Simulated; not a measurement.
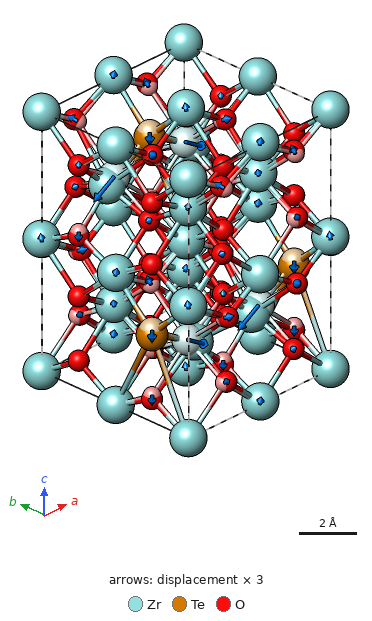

This is a relaxation of a defect cell of composition Zr$_{8}$TeO$_{15}$. The starting structure is drawn faded, the final one solid; blue arrows show the displacements, 3 times their true length.

A ball-and-stick model of the conventional cell (2 times the calculation's cell) (origin shifted), seen from a free direction. Lengths and directions refer to the drawn axes.

Method: DFT, PBE, plane-wave PAW, default files, scalar-relativistic. Settings: plane-wave cutoff 420 eV; k-point mesh 4 × 4 × 4; occupations fermi dirac; smearing width 0.01 eV; no spin polarisation; atoms relaxed in a fixed cell; force threshold 0.03 eV/Å; at most 40 steps.

Question: Atoms of which element are displaced furthest, and by how much?

Answer: Zirconium: up to 0.41 Å, against 0.17 Å for tellurium.

Question: Describe the change and its energy.

Answer: The energy falls by 8.422 eV per cell of the calculation in 8 accepted moves (9 points after the start). The largest force component goes from 18 to 0.026 eV/Å. 1 step only repeated the SCF at the same geometry. The largest moves, 0.41 Å, are those of Zr atoms. By element the largest moves are Zr 0.41 Å, Te 0.17 Å, O 0.15 Å. The cell doesn't change. Near-neighbour distances that change, for instance: Zr–Zr 3.596 → 2.884 Å, Zr–Zr 3.629 → 3.247 Å, Te–Zr 2.083 → 2.413 Å, O–Zr 2.366 → 2.055 Å. New near contacts form: Zr–Zr (3.60 → 2.88 Å). Bond angles that change, for instance: Zr–O–Zr 119.4° → 93.6°, Zr–O–Zr 119.4° → 132.5°, Zr–O–Zr 98.9° → 111.4°.

Limits of the set-up: the periodic images lie only 7.2 Å apart, so the values are limited by the cell's size.

Time and hardware: the run behind this (24 atoms in its input) took 8.8 min of wall time on one thread of Arm Neoverse V1. Command: `dft run input.yaml --threads 1 --pin off --max-ram 3072MiB --backend cpu --events-out ev --progress --plain --runs-dir out`. The host was shared, and the program was a development build.
